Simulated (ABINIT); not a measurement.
Electronic-structure run of Sb (part 3 of 3)

The same run, continued: Sb (R-3m, 2 atoms in the cell); Kohn-Sham DFT of a periodic cell, WC, JTH PAW PBE v2.0, no spin polarisation (ABINIT 10.8.3); cutoff 517.02 eV, 8×8×8 k-mesh, fermi-dirac of 0.05 eV. The structure derives from an entry of the Crystallography Open Database.

Geometry of the input (Å; fractional positions):
```
2.1542  1.2437  3.7580
-2.1542  1.2437  3.7580
0.0000  -2.4875  3.7580
Sb 0.7665  0.7665  0.7665
Sb 0.2335  0.2335  0.2335
```

**Output, continued**
```
 cartesian coordinates (angstrom) at end:
    1      0.00000000000000     0.00000000001410     8.64163373412392
    2      0.00000000000000    -0.00000000001410     2.63236625821130
 length scales=  1.000000000000  1.000000000000  1.000000000000 bohr
              =  0.529177210544  0.529177210544  0.529177210544 angstroms
 Eigenvalues (   eV  ) for nkpt=  19  k points:
 kpt#   1, nband= 25, wtk=  1.00000, kpt=  0.0000  0.0000  0.0000 (reduced coord)
 -22.63645  -22.63645  -22.55042  -22.55042  -22.52754  -22.43647  -22.43647  -22.43207
 -22.35275  -22.35275   -6.01008    1.85682    4.67193    4.94473    4.94473    8.80104
   9.42013    9.42013   11.87788   11.87788   11.99783   13.24400   13.80966   13.80966
  14.32583
 kpt#   2, nband= 25, wtk=  1.00000, kpt=  0.0500  0.0000  0.0000 (reduced coord)
 -22.63548  -22.63506  -22.54996  -22.54963  -22.52685  -22.43721  -22.43696  -22.43271
 -22.35429  -22.35385   -5.98243    1.72721    4.68997    4.93760    4.98700    8.79677
   9.33627    9.35295   11.69810   11.87200   11.90680   13.51175   13.99863   14.07322
  14.49960
 kpt#   3, nband= 25, wtk=  1.00000, kpt=  0.1000  0.0000  0.0000 (reduced coord)
 -22.63253  -22.63078  -22.54853  -22.54719  -22.52499  -22.43920  -22.43837  -22.43450
 -22.35869  -22.35707   -5.89962    1.37814    4.71016    4.91797    5.11555    8.75025
   9.11469    9.15907   11.39969   11.79413   11.91856   14.09653   14.49163   14.72006
  14.97406
 kpt#   4, nband= 25, wtk=  1.00000, kpt=  0.1500  0.0000  0.0000 (reduced coord)
 -22.62772  -22.62377  -22.54627  -22.54321  -22.52189  -22.44246  -22.44132  -22.43689
 -22.36579  -22.36222   -5.76200    0.88585    4.71506    4.89050    5.29262    8.58958
   8.81409    8.86930   11.26323   11.78748   12.09427   14.85687   15.17548   15.51164
  15.69869
 kpt#   5, nband= 25, wtk=  1.00000, kpt=  0.2000  0.0000  0.0000 (reduced coord)
 -22.62141  -22.61418  -22.54339  -22.53778  -22.51753  -22.44691  -22.44614  -22.43935
 -22.37521  -22.36898   -5.57022    0.31311    4.71886    4.86113    5.47190    8.30392
   8.46789    8.53144   11.35585   11.95166   12.41181   15.75033   15.98168   16.28839
  16.65512
 kpt#   6, nband= 25, wtk=  1.00000, kpt=  0.2500  0.0000  0.0000 (reduced coord)
 -22.61393  -22.60240  -22.54014  -22.53113  -22.51200  -22.45273  -22.45242  -22.44194
 -22.38648  -22.37697   -5.32539   -0.29816    4.73304    4.83543    5.63527    7.96325
   8.08886    8.18893   11.63153   12.30466   12.85470   16.73842   16.87364   17.00971
  17.74074
 kpt#   7, nband= 25, wtk=  1.00000, kpt=  0.3000  0.0000  0.0000 (reduced coord)
 -22.60586  -22.58877  -22.53686  -22.52351  -22.50552  -22.46079  -22.45878  -22.44472
 -22.39888  -22.38557   -5.02930   -0.91991    4.76255    4.81713    5.78452    7.61943
   7.71038    7.87281   12.03908   12.82606   13.40405   17.41106   17.81399   17.82400
  18.92196
 kpt#   8, nband= 25, wtk=  1.00000, kpt=  0.3500  0.0000  0.0000 (reduced coord)
 -22.59791  -22.57391  -22.53377  -22.51533  -22.49874  -22.46977  -22.46576  -22.44785
 -22.41144  -22.39408   -4.68521   -1.53163    4.80617    4.80738    5.93013    7.28935
   7.37402    7.60461   12.55358   13.47940   14.04463   17.16178   18.44749   18.72786
  19.06203
 kpt#   9, nband= 25, wtk=  1.00000, kpt=  0.4000  0.0000  0.0000 (reduced coord)
 -22.59107  -22.55858  -22.53120  -22.50697  -22.49461  -22.47652  -22.47313  -22.45163
 -22.42269  -22.40141   -4.30044   -2.11463    4.80462    4.85596    6.08448    6.97885
   7.11338    7.40025   13.15733   14.23299   14.76365   16.43246   17.74641   18.34261
  20.11201
 kpt#  10, nband= 25, wtk=  1.00000, kpt=  0.4500  0.0000  0.0000 (reduced coord)
 -22.58637  -22.54490  -22.52925  -22.49963  -22.49896  -22.48042  -22.47401  -22.45679
 -22.43056  -22.40652   -3.90043   -2.63624    4.80542    4.89735    6.25841    6.70247
   6.94457    7.27203   13.81642   15.06191   15.54329   15.63008   16.86420   17.41033
  21.30845
 kpt#  11, nband= 25, wtk=  1.00000, kpt=  0.5000  0.0000  0.0000 (reduced coord)
 -22.58464  -22.53844  -22.52818  -22.50472  -22.49395  -22.48520  -22.46913  -22.46141
 -22.43331  -22.40846   -3.65127   -2.92637    4.80620    4.91376    6.44044    6.48521
   6.88522    7.22827   14.28167   15.10625   15.92347   15.97990   16.17899   16.71727
  22.52927
 kpt#  12, nband= 25, wtk=  1.00000, kpt=  0.5000  0.0300 -0.0300 (reduced coord)
 -22.58679  -22.53541  -22.52725  -22.50717  -22.49201  -22.48708  -22.47046  -22.45962
 -22.43520  -22.40607   -3.62580   -2.91686    4.42480    4.96174    5.93068    6.87640
   6.90144    7.78582   14.25859   15.06148   15.35902   15.52950   16.86649   17.27814
  21.71109
 kpt#  13, nband= 25, wtk=  1.00000, kpt=  0.5000  0.0599 -0.0599 (reduced coord)
 -22.59182  -22.52827  -22.52440  -22.51196  -22.49155  -22.48994  -22.47309  -22.45554
 -22.43932  -22.40103   -3.55000   -2.89081    3.77387    5.02932    5.18239    6.92141
   7.73220    8.60056   14.02126   14.58704   15.05249   15.35570   17.70261   18.10540
  21.03064
 kpt#  14, nband= 25, wtk=  1.00000, kpt=  0.5000  0.0899 -0.0899 (reduced coord)
 -22.59750  -22.52217  -22.51724  -22.51687  -22.49680  -22.49253  -22.47332  -22.45072
 -22.44397  -22.39547   -3.42581   -2.85593    3.12857    4.45237    5.13245    6.99791
   8.68253    9.42147   13.50389   13.91500   15.21504   15.47449   18.49546   18.82429
  20.46869
 kpt#  15, nband= 25, wtk=  1.00000, kpt=  0.5000  0.1198 -0.1198 (reduced coord)
 -22.60256  -22.52268  -22.51705  -22.50815  -22.50038  -22.49967  -22.47075  -22.44861
 -22.44585  -22.39051   -3.25696   -2.82569    2.56431    3.77207    5.26993    7.09621
   9.66783   10.19732   12.95929   13.28316   15.63113   15.68606   18.90363   18.98787
  20.64813
 kpt#  16, nband= 25, wtk=  1.00000, kpt=  0.5000  0.1498 -0.1498 (reduced coord)
 -22.60644  -22.52860  -22.51235  -22.50853  -22.50790  -22.49320  -22.46828  -22.45266
 -22.44124  -22.38668   -3.04972   -2.81901    2.11947    3.15700    5.43583    7.20459
  10.62643   10.87304   12.50819   12.73292   15.98659   16.22687   18.45578   18.86536
  21.00198
 kpt#  17, nband= 25, wtk=  1.00000, kpt=  0.5000  0.1798 -0.1798 (reduced coord)
 -22.60881  -22.53560  -22.51534  -22.51486  -22.50350  -22.48296  -22.46853  -22.45461
 -22.43694  -22.38417   -2.85694   -2.81433    1.82342    2.62225    5.62104    7.30645
  11.32294   11.42649   12.28512   12.34692   16.39737   16.96900   17.97087   18.47527
  21.22341
 kpt#  18, nband= 25, wtk=  1.00000, kpt=  0.5000  0.2097 -0.2097 (reduced coord)
 -22.60971  -22.54379  -22.51968  -22.51965  -22.49639  -22.47344  -22.47260  -22.45377
 -22.43295  -22.38311   -2.95468   -2.56712    1.69546    2.18706    5.81313    7.38085
  11.38328   11.59281   12.45072   12.52012   16.94949   17.59298   17.64567   18.22768
  20.18612
 kpt#  19, nband= 25, wtk=  1.00000, kpt=  0.5000  0.2397 -0.2397 (reduced coord)
 -22.60916  -22.55243  -22.52349  -22.52251  -22.48895  -22.47854  -22.46527  -22.45197
 -22.42913  -22.38341   -3.11287   -2.33273    1.73816    1.87782    5.99654    7.40720
  11.30883   11.37700   12.72371   12.90147   17.34857   17.44131   17.71560   18.66228
  19.56747

== END DATASET(S) ==============================================================
================================================================================

 -outvars: echo values of variables after computation  --------
            acell      1.0000000000E+00  1.0000000000E+00  1.0000000000E+00 Bohr
           etotal1    -1.6529693149E+02
            fcart1     4.5346635951E-19  3.7742114033E-19 -2.3481011366E-03
                      -4.5346635951E-19 -3.7742114033E-19  2.3481011366E-03
            rprim      4.0708480177E+00  2.3503051989E+00  7.1015907763E+00
                      -4.0708480177E+00  2.3503051989E+00  7.1015907763E+00
                       0.0000000000E+00 -4.7006103977E+00  7.1015907763E+00
           strten1    -6.0750921755E-06 -6.0750923131E-06  1.3721561860E-05
                      -4.3326880065E-14  0.0000000000E+00  0.0000000000E+00
           xangst      1.6487737639E-16  1.4103041309E-11  8.6416337341E+00
                       1.7713556495E-17 -1.4103469181E-11  2.6323662582E+00
             xred      7.6651000000E-01  7.6651000000E-01  7.6651000001E-01
                       2.3349000000E-01  2.3349000000E-01  2.3349000001E-01
 Calculation completed.
```

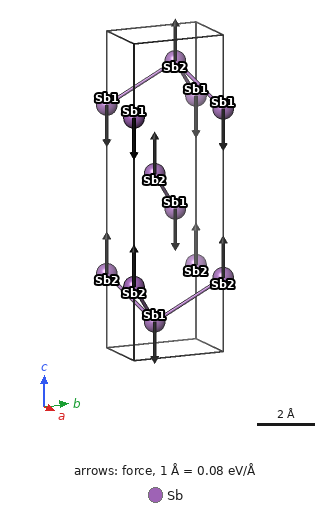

**Figure 1.** Forces on the atoms as black arrows (ball-and-stick view of the cell 3 times as large as that of the calculation, set on its symmetry axes, seen slightly off an axis; atoms are numbered from 1 in the order of the input). The largest act on Sb1, Sb2 (0.12 eV/Å). The geometry is not a stationary point of this energy.

**Key numbers**

```tsv
quantity	value
outcome	converged
space group (tolerance 0.01 Å)	R-3m (166)
electrons treated	30
free energy	−4497.9586 eV
Fermi energy	6.795 eV
gap on the k-point mesh	none (metallic)
pressure	−0.02 GPa
largest force (length of the vector)	0.121 eV/Å
hardware	1 thread of Arm Neoverse V1, 24 GiB of memory available, shared host
wall time	82 s
peak memory	0.17 GiB
```
